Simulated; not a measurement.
System: zincblende AlN, space group F-43m (No. 216), 2 atoms in the primitive cell, relaxed with r2SCAN; unstrained, cubic a = 4.370 Å. All lengths are scaled by the strain listed; symmetry fixes the atoms. Points keep the names and reduced coordinates of the unstrained primitive cell. Level of theory: PBE, built-in PAW set, no spin polarisation, no spin-orbit coupling, 10×10×10 k mesh, 420 eV cutoff.

At 0 % the lowest conduction levels at the points plotted lie 3.33 eV (X), 4.18 eV (Γ), 5.17 eV (U) and 6.04 eV (W) above the valence top at Γ.

Question: How does each level move from 0 % to +5.17 %?

Answer: X falls by 0.09 eV, Γ falls by 1.27 eV, U falls by 0.31 eV and W falls by 0.35 eV. Straight lines through the points have slopes of −18 at X, −245 at Γ, −59 at U and −68 at W (meV for each 1 % of strain). Going by straight lines between the points, the lowest is the one at X up to about +3.7 % and the one at Γ beyond. With the valence top at Γ, the lowest of these transitions turns from indirect to direct near +3.7 %.

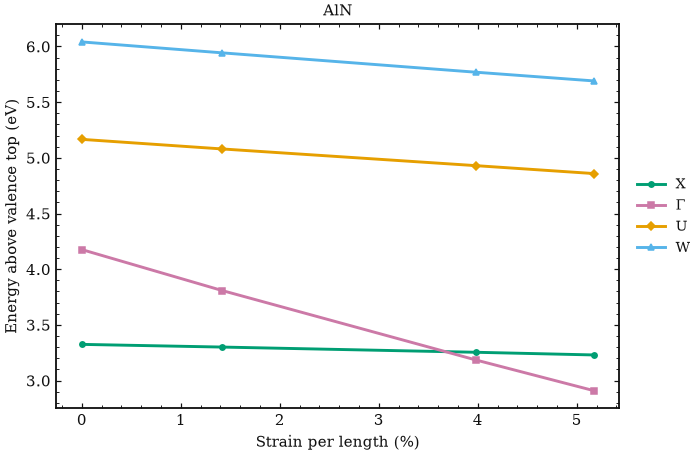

Lowest conduction level at each named k point, counted from the valence-band top at Γ. The names follow the standardised cell of this lattice; in reduced coordinates of the cell that was run, X is (−0.5, −0.5, 0), U is (−0.375, −0.375, 0.25) and W is (−0.5, −0.25, 0.25).

```csv
strain,X (eV),Γ (eV),U (eV),W (eV)
0 %,3.33,4.18,5.17,6.04
+1.42 %,3.30,3.81,5.08,5.94
+3.98 %,3.25,3.19,4.93,5.77
+5.17 %,3.23,2.91,4.86,5.69
```

LDA, GGA and most meta-GGA functionals understate gaps. The usual form of AlN is wurtzite.

Run times: 4 timed runs behind this (PBE single point; inputs of 2 atoms) took 0.35 to 0.43 s of wall time each, on 4 threads of Arm Neoverse V2 or Intel Xeon 6975P-C (Granite Rapids). Launch command: `dft run input.yaml --threads 4 --pin off --max-ram 5529MiB --backend cpu --events-out ev --progress --plain --runs-dir out`. The hosts were shared, and the program was a development build.
